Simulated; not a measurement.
Geometry relaxation, with input and output: BaAl15O24 (charge −1) (part 1 of 4)

The run: geometry relaxation of BaAl15O24 (defect cell, 40 atoms in the cell, total charge −1). Method and program: DFT, PBE, plane-wave PAW, default files, scalar-relativistic, no spin polarisation.

The structure derives from a Materials Project entry. It belongs to a series of runs on one base structure; here: Ba on a Al site, charge -1, ions relaxed. Figures and captions count atoms from 1; the log counts them from 0 in places.

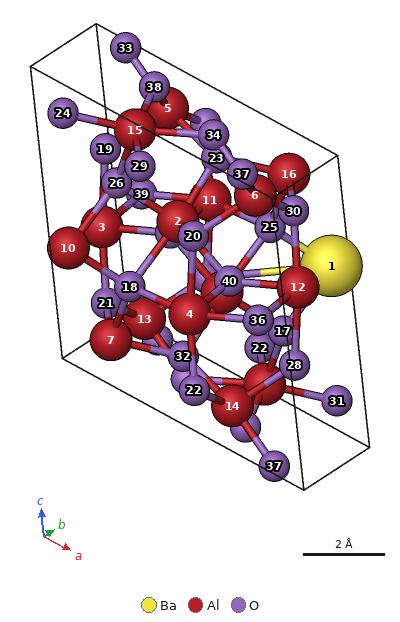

The starting structure (ball-and-stick view of the reduced cell, seen slightly off an axis; atoms are numbered from 1 in the order of the input).

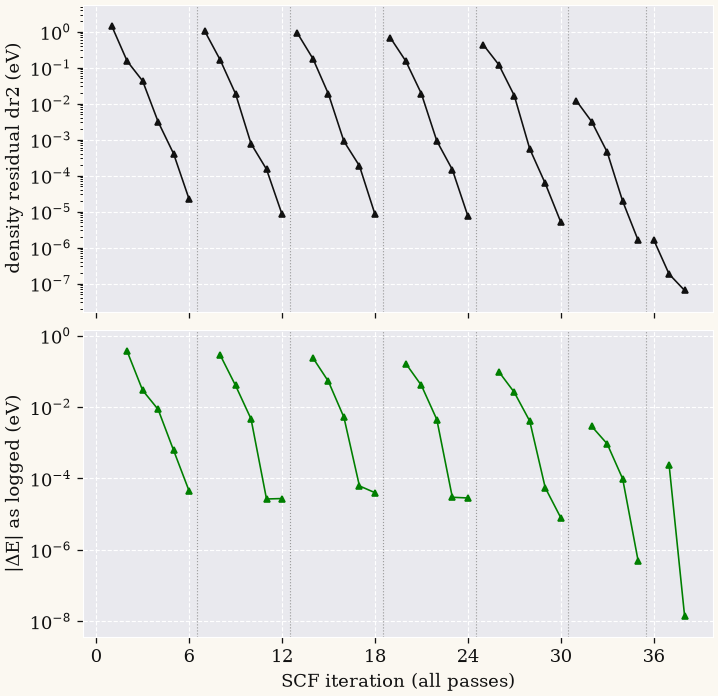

Convergence of the self-consistent field: density residual dr2 and size of the energy change against the SCF iteration. The dotted lines part the SCF passes of the relaxation: geometry steps, rejected trials and re-solves on a re-selected basis. The 7 passes take 3 to 6 iterations each, 38 in all.

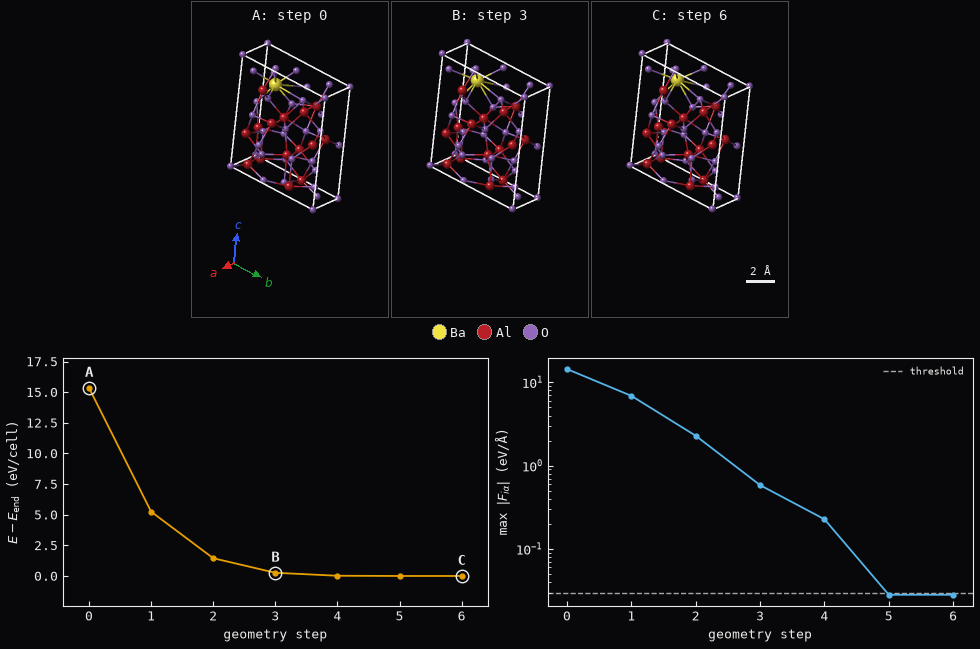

Frames of the relaxation (ball-and-stick view of the reduced cell (origin shifted), seen slightly off an axis) above the curves, on which the letters mark them (the first geometry is step 0 here and step 1 in the log).

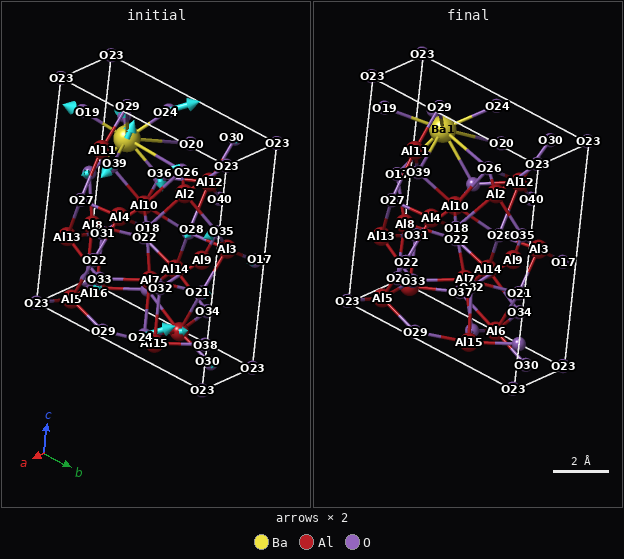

Before (left) and after (right) the relaxation, at one scale (ball-and-stick view of the reduced cell (origin shifted), seen slightly off an axis). The teal arrows give the displacements, magnified 2 times. The atom that moves furthest is O24 (0.62 Å). Largest moves by element: O 0.62 Å, Ba 0.37 Å, Al 0.17 Å. The cell doesn't change. Among the contacts that change: Ba1–O39 1.969 → 2.471 Å, Ba1–O17 2.028 → 2.513 Å, Ba1–O36 1.867 → 2.320 Å, Ba1–O33 3.134 → 2.717 Å. Among the angles that change: Ba1–O24–Al7 128.2° → 103.9°, Al6–O24–Al15 128.5° → 152.2°, Ba1–O25–Al16 110.6° → 91.5°. After 6 geometry steps the energy has fallen by 15.349 eV per cell of the calculation. Largest force component: 14 eV/Å at the start, 0.028 eV/Å at the end. (Atoms are counted from 1 in the order of the input.)

The input and output of the run follow.

### The input
```yaml
crystal:
  lattice:
    - [0.0, 4.846933, 4.985404]
    - [7.089941, 0.0, 4.985404]
    - [7.089941, 4.846933, 0.0]
  atoms:
    - { symbol: Ba, position: [0.9461355, 0.0843785, 0.3060165] }
    - { symbol: Al, position: [0.4461355, 0.5843785, 0.8060165] }
    - { symbol: Al, position: [0.0560165, 0.4134695, 0.1961355] }
    - { symbol: Al, position: [0.5560165, 0.9134695, 0.6961355] }
    - { symbol: Al, position: [0.3343785, 0.1961355, 0.9134695] }
    - { symbol: Al, position: [0.8343785, 0.6961355, 0.4134695] }
    - { symbol: Al, position: [0.1634695, 0.8060165, 0.0843785] }
    - { symbol: Al, position: [0.6634695, 0.3060165, 0.5843785] }
    - { symbol: Al, position: [0.5538645, 0.4156215, 0.1939835] }
    - { symbol: Al, position: [0.0538645, 0.9156215, 0.6939835] }
    - { symbol: Al, position: [0.4439835, 0.0865305, 0.3038645] }
    - { symbol: Al, position: [0.9439835, 0.5865305, 0.8038645] }
    - { symbol: Al, position: [0.1656215, 0.3038645, 0.5865305] }
    - { symbol: Al, position: [0.6656215, 0.8038645, 0.0865305] }
    - { symbol: Al, position: [0.3365305, 0.6939835, 0.4156215] }
    - { symbol: Al, position: [0.8365305, 0.1939835, 0.9156215] }
    - { symbol: O, position: [0.7774975, 0.3244785, 0.3295235] }
    - { symbol: O, position: [0.2774975, 0.8244785, 0.8295235] }
    - { symbol: O, position: [0.0795235, 0.3185005, 0.0274975] }
    - { symbol: O, position: [0.5795235, 0.8185005, 0.5274975] }
    - { symbol: O, position: [0.0744785, 0.5274975, 0.3185005] }
    - { symbol: O, position: [0.5744785, 0.0274975, 0.8185005] }
    - { symbol: O, position: [0.5685005, 0.3295235, 0.8244785] }
    - { symbol: O, position: [0.0685005, 0.8295235, 0.3244785] }
    - { symbol: O, position: [0.7225025, 0.1755215, 0.1704765] }
    - { symbol: O, position: [0.2225025, 0.6755215, 0.6704765] }
    - { symbol: O, position: [0.4204765, 0.1814995, 0.4725025] }
    - { symbol: O, position: [0.9204765, 0.6814995, 0.9725025] }
    - { symbol: O, position: [0.4255215, 0.9725025, 0.1814995] }
    - { symbol: O, position: [0.9255215, 0.4725025, 0.6814995] }
    - { symbol: O, position: [0.9314995, 0.1704765, 0.6755215] }
    - { symbol: O, position: [0.4314995, 0.6704765, 0.1755215] }
    - { symbol: O, position: [0.149702, 0.100298, 0.899702] }
    - { symbol: O, position: [0.649702, 0.600298, 0.399702] }
    - { symbol: O, position: [0.350298, 0.399702, 0.100298] }
    - { symbol: O, position: [0.850298, 0.899702, 0.600298] }
    - { symbol: O, position: [0.850298, 0.899702, 0.100298] }
    - { symbol: O, position: [0.350298, 0.399702, 0.600298] }
    - { symbol: O, position: [0.149702, 0.100298, 0.399702] }
    - { symbol: O, position: [0.649702, 0.600298, 0.899702] }
total_charge: -1
kpoints:
  mp_grid: { grid: [3, 3, 3] }
scf:
  occupations: { method: fermi_dirac, width: 0.01 }
hamiltonian:
  xc: pbe
  pseudopotentials: { kind: paw }
output:
  forces: true
  stress: true
  populations: true
  efg:
    quadrupole_moments_barn: { Ba: 0.236, Al: 0.1466, O: -0.02558 }
    contact_densities: true
relax:
  f_tol: 0.03
  max_steps: 40
```

Launch command:
```bash
dft run input.yaml --threads 1 --pin off --max-ram 3072MiB --backend cpu --events-out ev --progress --plain --runs-dir out
```

### What the program printed
```
Warning: output.stress: scf.convergence.dr2_threshold = 1e-7 eV (the SCF's general default) is looser than the 4e-9 eV advised for a printed stress (1e-10 eV for each atom of the cell: 40). What an SCF threshold leaves in a stress goes as its square root, and in the free energy as the threshold itself, and one threshold admits the most on a small cell: of the crystals measured, under no hybrid functional and no lock of the moments, on runs that ended without the residual-converged pass, on stresses that held no estimate of that error, the worst erred by over 100 MPa in a component at 1e-7 eV an atom and by under 5 at 1e-10. Every solve of this run answers to scf.convergence.dr2_threshold, and the tensor of one is reported: a single SCF on the reported geometry and on this run's grids (its basis.xc_grid and basis.ecutrho_ratio typed), with scf.convergence.dr2_threshold at 4e-9 eV or tighter, prints it and tightens no other solve. Else set scf.convergence.dr2_threshold to 4e-9 eV or tighter. The threshold is an SCF's pass mark: one that does not reach it within its budget of iterations ends unconverged, or closes short of it on a stop that the run arms, and scf.convergence.dr2_threshold's page says what that costs each kind of run
Ba: output.efg is read without spin–orbit coupling, which moves field gradients at and beside such atoms by some per cent and up to a factor of two; PAW files take it under magnetization.noncollinear and magnetization.spin_orbit
Engine: dft, x86_64-unknown-linux-gnu
Pseudopotentials: kind: paw
Pseudopotential: Ba, paw, valence charge 10, recommended cutoff 420 eV (normal), Ba.paw
Pseudopotential: Al, paw, valence charge 3, recommended cutoff 420 eV (normal), Al.paw
Pseudopotential: O, paw, valence charge 6, recommended cutoff 420 eV (normal), O.paw
Functional definition: PBE
  parameter kappa = 0.804
  parameter beta = 0.06672455060314922
  exchange = pbe_x(kappa = kappa, mu = beta*pi^2/3)
  correlation = pbe_c(beta = beta)
Crystal: 40 atoms, lattice volume = 342.642 Å³
Basis set: ecut = 420 eV, 6711 PW (Γ), exchange–correlation on 96×120×120 points (8 copies of the dense FFT grid, shifted against one another)
Bands: 140, of which v1, the nominal top of the filled ones, is band 100 counted from 1 (99 counted from 0)
Symmetry: 1 space group operations
Space group: P1 (ITA 1), of the structure as read, at distance tolerance 7.0e-5 Å
k-points: 14 of 27 (time reversal used)
Non-local potential: Ba, projectors of the file, l = 0: 3, l = 1: 2, l = 2: 2, l = 3: 2
Non-local potential: Al, projectors of the file, l = 0: 2, l = 1: 2, l = 2: 1
Non-local potential: O, projectors of the file, l = 0: 2, l = 1: 2, l = 2: 1
PAW form: soft (Blöchl's): semilocal exchange-correlation on the pseudo side does not see the compensation charge
PAW one-centre angular grid: Ba, 194 points (default); XC on 64 Gauss nodes
PAW one-centre angular grid: Al, 110 points (default); XC on 64 Gauss nodes
PAW one-centre angular grid: O, 110 points (default); XC on 64 Gauss nodes
Initial density: superposition of atomic densities (neutral atoms scaled as one to the charged cell's electrons: chi_scale 0, normalization atom), corrected by the library's trained network
Initial wavefunctions: pseudopotential atomic-orbital guess
Functional: x = pbe(κ = 0.804, μ = 0.2195149727645171), c = pbe(β = 0.06672455060314922)
SCF iter   1: F=—  HF=-27653.711238 eV  |F-HF|=—  |Δ(HF+E_count)|=         —  Δρ=1.88e-2  dr2=1.46e0  ethr=1.77e-3  ⟨swp⟩=6.4  Hψ=8895  notcnv=0  defer=320
preconditioner: auto → Resta (q_TF=auto, 2.494 Å⁻¹)  ε∞=3.9  [insulator: Δε(μ)=1.330 eV  Ē_g=16.801 eV  σ=0.010 eV  W_gap=1.00  n_scr=92 (ndim 8)  ℏωp=28.4 eV  f_vac=0.000  D(μ)=0.00/eV (n_scr^D=0)  ε∞_Penn≈3.9]
SCF iter   2: F=—  HF=-27653.348919 eV  |F-HF|=—  |Δ(HF+E_count)|=   3.62e-1  Δρ=7.32e-3  dr2=1.52e-1  ethr=7.31e-4  ⟨swp⟩=3.0  Hψ=3528  notcnv=0  defer=474
SCF iter   3: F=—  HF=-27653.319695 eV  |F-HF|=—  |Δ(HF+E_count)|=   2.92e-2  Δρ=3.31e-3  dr2=4.27e-2  ethr=7.60e-5  ⟨swp⟩=2.1  Hψ=2637  notcnv=0  defer=474
SCF iter   4: F=—  HF=-27653.311177 eV  |F-HF|=—  |Δ(HF+E_count)|=   8.52e-3  Δρ=1.04e-3  dr2=3.14e-3  ethr=2.13e-5  ⟨swp⟩=3.0  Hψ=2679  notcnv=0  defer=474
SCF iter   5: F=—  HF=-27653.310570 eV  |F-HF|=—  |Δ(HF+E_count)|=   6.07e-4  Δρ=3.97e-4  dr2=4.05e-4  ethr=1.57e-6  ⟨swp⟩=2.0  Hψ=3449  notcnv=0  defer=474
SCF iter   6: F=-27653.310527 eV  HF=-27653.310526 eV  |F-HF|=7.95e-7  |Δ(HF+E_count)|=   4.43e-5  Δρ=9.94e-5  dr2=2.22e-5  ethr=1.12e-8  ⟨swp⟩=3.0  Hψ=7384  notcnv=0
SCF 1 converged in 6 iterations: F = -27653.310527 eV  dr2 = 2.22e-5
  greatest PAW one-centre occupation: 0.967 electrons in one spin orbital (limit 2), on the Ba atom at site 0 (counted from 0), in its partial waves of l = 0
relax step   1: F+E_penalty+E_count = -27653.31052670 eV  Δ(F+E_penalty+E_count) = +0.000e0 eV  max|allowed force component| = 1.444e1 eV/Å  Δτ_max = 0.0000 Å  (6 SCF iters, dr2 threshold 2.25e-5 eV, accepted)
Initial density: handed on by an earlier stage of this run
Initial wavefunctions: those handed on with the density
iter 1 solved again at ethr=5.32e-4 eV; its pass at ethr=3.10e-3 eV (dr2=1.06e0 eV) is discarded
SCF iter   1: F=—  HF=-27663.745370 eV  |F-HF|=—  |Δ(HF+E_count)|=         —  Δρ=2.00e-2  dr2=1.06e0  ethr=5.32e-4  ⟨swp⟩=1.0  Hψ=7818  notcnv=0  defer=457
preconditioner: auto → Resta (q_TF=auto, 2.494 Å⁻¹)  ε∞=3.8  [insulator: Δε(μ)=2.608 eV  Ē_g=16.927 eV  σ=0.010 eV  W_gap=1.00  n_scr=92 (ndim 8)  ℏωp=28.4 eV  f_vac=0.000  D(μ)=0.00/eV (n_scr^D=0)  ε∞_Penn≈3.8]
SCF iter   2: F=—  HF=-27663.456206 eV  |F-HF|=—  |Δ(HF+E_count)|=   2.89e-1  Δρ=8.01e-3  dr2=1.67e-1  ethr=5.29e-4  ⟨swp⟩=2.6  Hψ=2650  notcnv=0  defer=457
SCF iter   3: F=—  HF=-27663.416318 eV  |F-HF|=—  |Δ(HF+E_count)|=   3.99e-2  Δρ=3.00e-3  dr2=1.88e-2  ethr=8.35e-5  ⟨swp⟩=2.9  Hψ=2669  notcnv=0  defer=474
SCF iter   4: F=—  HF=-27663.411713 eV  |F-HF|=—  |Δ(HF+E_count)|=   4.61e-3  Δρ=5.96e-4  dr2=7.72e-4  ethr=9.40e-6  ⟨swp⟩=3.0  Hψ=3435  notcnv=0  defer=471
SCF iter   5: F=—  HF=-27663.411686 eV  |F-HF|=—  |Δ(HF+E_count)|=   2.63e-5  Δρ=2.47e-4  dr2=1.50e-4  ethr=3.86e-7  ⟨swp⟩=2.0  Hψ=2962  notcnv=0  defer=471
SCF iter   6: F=-27663.411658 eV  HF=-27663.411659 eV  |F-HF|=1.21e-6  |Δ(HF+E_count)|=   2.71e-5  Δρ=5.48e-5  dr2=8.46e-6  ethr=5.00e-8  ⟨swp⟩=2.0  Hψ=6067  notcnv=0
SCF 2 converged in 6 iterations: F = -27663.411658 eV  dr2 = 8.46e-6
[... from here on the iterations of each SCF are left out, up to the last one ...]
relax step   2: F+E_penalty+E_count = -27663.41165808 eV  Δ(F+E_penalty+E_count) = -1.010e1 eV  max|allowed force component| = 6.894e0 eV/Å  Δτ_max = 0.1950 Å  (6 SCF iters, dr2 threshold 1.00e-4 eV, accepted)
preconditioner: auto → Resta (q_TF=auto, 2.494 Å⁻¹)  ε∞=3.8  [insulator: Δε(μ)=3.822 eV  Ē_g=16.959 eV  σ=0.010 eV  W_gap=1.00  n_scr=92 (ndim 8)  ℏωp=28.4 eV  f_vac=0.000  D(μ)=0.00/eV (n_scr^D=0)  ε∞_Penn≈3.8]
SCF 3 converged in 6 iterations: F = -27667.209041 eV  dr2 = 8.54e-6
relax step   3: F+E_penalty+E_count = -27667.20904149 eV  Δ(F+E_penalty+E_count) = -3.797e0 eV  max|allowed force component| = 2.287e0 eV/Å  Δτ_max = 0.1949 Å  (6 SCF iters, dr2 threshold 1.00e-4 eV, accepted)
preconditioner: auto → Resta (q_TF=auto, 2.494 Å⁻¹)  ε∞=3.8  [insulator: Δε(μ)=4.382 eV  Ē_g=16.943 eV  σ=0.010 eV  W_gap=1.00  n_scr=92 (ndim 8)  ℏωp=28.4 eV  f_vac=0.000  D(μ)=0.00/eV (n_scr^D=0)  ε∞_Penn≈3.8]
SCF 4 converged in 6 iterations: F = -27668.398009 eV  dr2 = 7.62e-6
relax step   4: F+E_penalty+E_count = -27668.39800926 eV  Δ(F+E_penalty+E_count) = -1.189e0 eV  max|allowed force component| = 5.841e-1 eV/Å  Δτ_max = 0.1947 Å  (6 SCF iters, dr2 threshold 1.00e-4 eV, accepted)
preconditioner: auto → Resta (q_TF=auto, 2.494 Å⁻¹)  ε∞=3.8  [insulator: Δε(μ)=4.461 eV  Ē_g=16.909 eV  σ=0.010 eV  W_gap=1.00  n_scr=92 (ndim 8)  ℏωp=28.4 eV  f_vac=0.000  D(μ)=0.00/eV (n_scr^D=0)  ε∞_Penn≈3.8]
SCF 5 converged in 6 iterations: F = -27668.640327 eV  dr2 = 5.16e-6
relax step   5: F+E_penalty+E_count = -27668.64032706 eV  Δ(F+E_penalty+E_count) = -2.423e-1 eV  max|allowed force component| = 2.276e-1 eV/Å  Δτ_max = 0.2000 Å  (6 SCF iters, dr2 threshold 2.23e-5 eV, accepted)
preconditioner: auto → Resta (q_TF=auto, 2.494 Å⁻¹)  ε∞=3.8  [insulator: Δε(μ)=4.502 eV  Ē_g=16.895 eV  σ=0.010 eV  W_gap=1.00  n_scr=92 (ndim 8)  ℏωp=28.4 eV  f_vac=0.000  D(μ)=0.00/eV (n_scr^D=0)  ε∞_Penn≈3.8]
SCF 6 converged in 5 iterations: F = -27668.659411 eV  dr2 = 1.59e-6
relax step   6: F+E_penalty+E_count = -27668.65941106 eV  Δ(F+E_penalty+E_count) = -1.908e-2 eV  max|allowed force component| = 2.823e-2 eV/Å  Δτ_max = 0.0228 Å  (5 SCF iters, dr2 threshold 3.38e-6 eV, accepted)
iter 1 solved again at ethr=8.24e-10 eV; its pass at ethr=3.10e-3 eV (dr2=1.65e-6 eV) is discarded
SCF iter   1: F=—  HF=-27668.659648 eV  |F-HF|=—  |Δ(HF+E_count)|=         —  Δρ=2.67e-5  dr2=1.66e-6  ethr=8.24e-10  ⟨swp⟩=1.0  Hψ=4623  notcnv=0  defer=470
preconditioner: auto → Resta (q_TF=auto, 2.494 Å⁻¹)  ε∞=3.8  [insulator: Δε(μ)=4.497 eV  Ē_g=16.896 eV  σ=0.010 eV  W_gap=1.00  n_scr=92 (ndim 8)  ℏωp=28.4 eV  f_vac=0.000  D(μ)=0.00/eV (n_scr^D=0)  ε∞_Penn≈3.8]
SCF iter   2: F=—  HF=-27668.659412 eV  |F-HF|=—  |Δ(HF+E_count)|=   2.37e-4  Δρ=8.48e-6  dr2=1.83e-7  ethr=8.24e-10  ⟨swp⟩=2.0  Hψ=2876  notcnv=0  defer=470
SCF iter   3: F=-27668.659412 eV  HF=-27668.659412 eV  |F-HF|=1.12e-8  |Δ(HF+E_count)|=   1.39e-8  Δρ=4.70e-6  dr2=6.43e-8  ethr=5.00e-11  ⟨swp⟩=3.9  Hψ=4839  notcnv=0
SCF 7 converged in 3 iterations: F = -27668.659412 eV  dr2 = 6.43e-8
relax step   7: F+E_penalty+E_count = -27668.65941191 eV  Δ(F+E_penalty+E_count) = -8.484e-7 eV  max|allowed force component| = 2.821e-2 eV/Å  Δτ_max = 0.0000 Å  (3 SCF iters, accepted)
NSCF: frozen V_eff on 14 k-points
the band table was solved once a step of the walk had ended and its energy, with any forces and stress, was formed, with the checks that follow a solve (10482 applications of the Hamiltonian). They found nothing against the state; the energy, forces and stress were not computed again (output.eigenvalues in the input reference)
SCF converged after 3 iterations
Free energy (F): -27668.659412 eV
Harris-Foulkes:  -27668.659412 eV  (|F-HF|=1.12e-8)
Internal energy: -27668.659412 eV  (E = F + TS)
E sigma→0 (E₀):  -27668.659412 eV
Fermi energy:    12.028168 eV
--- Per-component energies (eV) ---
  E_band       = 445.266773
  E_kinetic    = 4918.131607
  E_local      = -7746.255663  (includes V_loc(G=0)·N_el)
  E_nonlocal   = 1353.157352
  E_hartree    = 2904.221822
  E_xc         = -2600.568726
  E_vxc        = -2918.836842  (∫ρ·V_xc dr)
  E_paw        = -16049.005460  (= ΣΔE_a)
  E_vpaw       = -969.433897  (= ΣTr[D̂ρ^β])
  E_aug_tail   = 0.060625  (compensation charges beyond the density's cutoff)
  E_ewald      = -10448.400969
  E_smearing   = -0.000000  (= −TS)
  E_closure    = 0.000000  (closes the sum)
  E_deformation_potential = -19.891968  (in the stress; not in F)
  Σ components = -27668.659412   (vs F -27668.659412, Δ=0.00e0)
```

Run time: the run behind this (40 atoms in its input) took 4.9 min of wall time on one thread of Intel Xeon Platinum 8488C (Sapphire Rapids), with a peak memory of 1.2 GiB. The host was shared with other jobs. The program was a development build.
